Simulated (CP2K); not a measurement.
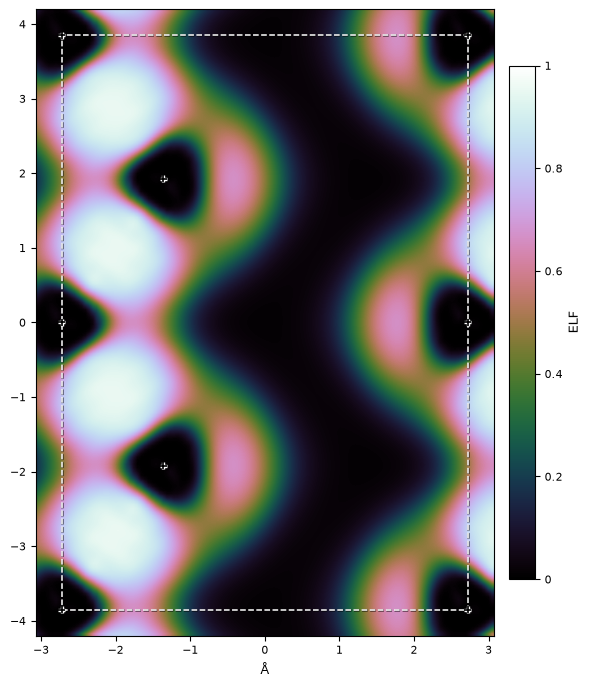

The electron localisation function on a plane through atoms (crosses mark nuclei in the plane).

These are results of Kohn-Sham DFT of a periodic cell, PBEsol, GTH-PBE with UZH-TZVP basis (CP2K 2026.2), not measurements.

Candidates:
A. Si, a = 5.44 Å, b = 5.44 Å, c = 5.44 Å, α = 90.00°, β = 90.00°, γ = 90.00°. Space group Fd-3m; a structure from a database of computed crystals, not necessarily the ambient phase.
B. Sn2Pt, a = 4.54 Å, b = 4.54 Å, c = 11.13 Å, α = 90.00°, β = 90.00°, γ = 120.00°. Space group Cm; changed on purpose from its base cell (atoms moved at random by about 0.05 A); not relaxed (largest force 0.5 eV/Å); computed pressure about 6 GPa in this cell.

Which system is this?

Candidate A: Si on the (011̄) plane of the conventional cell, which holds Si. Si–Si (2.36 Å): the ELF peaks at about 0.95 between the atoms, as expected for localised, covalent bonding.

Of two timed runs behind this (PBEsol single point; inputs of 2 to 3 atoms), the shorter needed 27 s of wall time and the longer 68 s, on one thread of Arm Neoverse V1 or Arm Neoverse V2. The hosts were shared with other jobs, which can slow a run.
